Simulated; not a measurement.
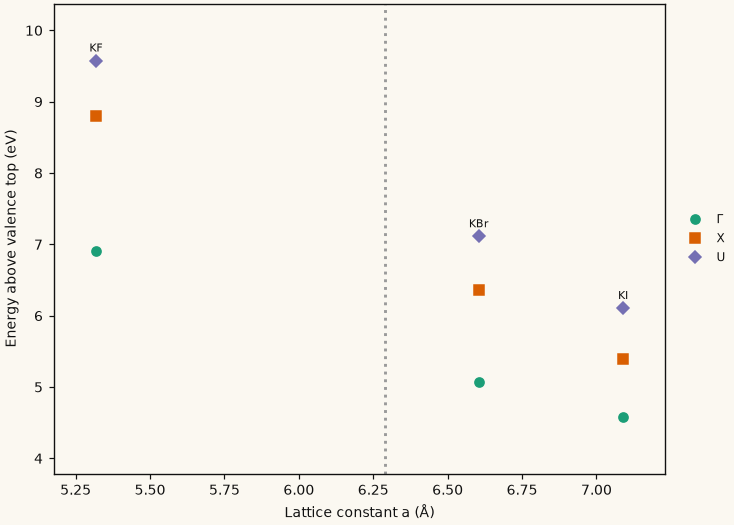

Lowest conduction level at each named k point, counted from the valence-band top at Γ, for four rocksalt crystals against the lattice constant, each in a cell relaxed with r2SCAN. All by the program with r2SCAN, without spin-orbit coupling, no moments; potentials: built-in PAW set.

| compound | a (Å) | k mesh | Γ (eV) | X (eV) | U (eV) |
| --- | --- | --- | --- | --- | --- |
| KF | 5.318 | 8×8×8 | 6.91 | 8.79 | 9.58 |
| KBr | 6.605 | 6×6×6 | 5.07 | 6.36 | 7.11 |
| KI | 7.089 | 6×6×6 | 4.59 | 5.40 | 6.11 |

### KCl (a = 6.290 Å, dotted line) is left out. Estimate its value at Γ.

A straight line through the other values at Γ gives 5.58 eV. The run gives 5.83 eV at Γ, 7.02 eV at X and 7.79 eV at U, so the line misses by 0.25 eV: a straight line in the lattice constant doesn't capture this level.

### With the valence top at Γ, which of these have their lowest conduction level there too?

KF, KCl, KBr and KI (direct among these points).

The PAW data sets were made with another functional. LDA, GGA and most meta-GGA functionals understate gaps. Spin-orbit coupling is left out, which matters for I and Br.

Run times: 4 timed runs behind this (r2SCAN single point; inputs of 2 atoms) took 0.77 to 2.6 s of wall time each, on 4 threads of various AMD EPYC, Arm Neoverse and Intel Xeon processors. The hosts were shared with other jobs. The program was a development build.
